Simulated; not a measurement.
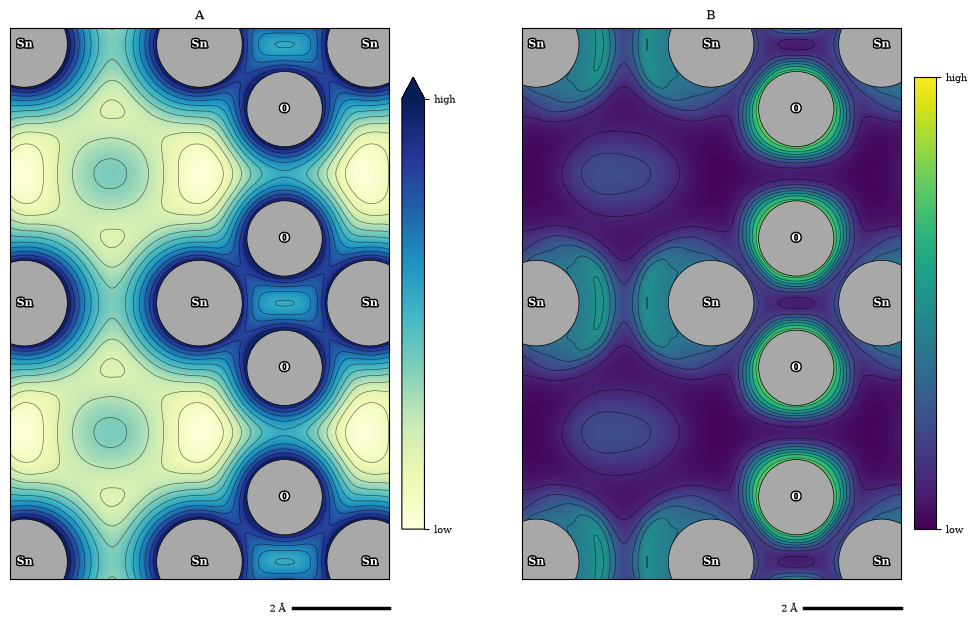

SnO: 2 fields on the (011) plane of the calculation cell, with unlabelled colour scales. Grey discs cover the atomic cores.

Space group P4/nmm; a cell that goes back to a database of computed crystals (as listed there, or changed since), not necessarily the ambient phase.

The calculation used DFT PBEsol, scalar-relativistic, plane waves, PAW.

### Which field does each panel show? The fields are: electron localisation function and valence pseudo-density.

Panel A: valence pseudo-density. Panel B: electron localisation function. From the grid: Sn–O (2.22 Å): ρ at the midpoint is about 0.48 e/Å³; the ELF peaks at about 0.85 in the valence shell of O, 0.6 Å from its nucleus, and is about 0.20 at the midpoint: no localised pair shows between them.

Timing: the PBEsol cell relaxation behind this (16 atoms in its input) took 1.9 min of wall time on 2 threads of Intel Xeon Platinum 8175M (Skylake/Cascade Lake), with a peak memory of 1.4 GiB. The host was shared, and the program was a development build.
